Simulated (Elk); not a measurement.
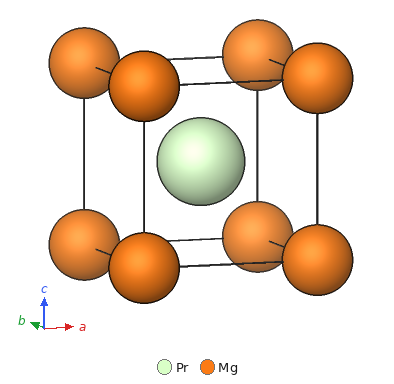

Shown here is a spheres-only view of the crystal, taken slightly off an axis. The box is the conventional unit cell; atoms on or close to its faces, edges and corners are drawn wherever they repeat.

**What is the chemical formula?**

PrMg. The cell holds 1 Pr, 1 Mg, counting shared atoms by their share.

**Identify the Bravais lattice.**

Primitive cubic.

**Determine the space group.**

Pm-3m (No. 221), with Pr on 1b and Mg on 1a.

It goes back to a structure as deposited in the Crystallography Open Database. The cell was then strained or its atoms displaced on purpose. A calculation with Elk used it as input.

Cost: the Elk run behind this (2 atoms in its input) needed 3.1 min on one thread (processor not recorded).
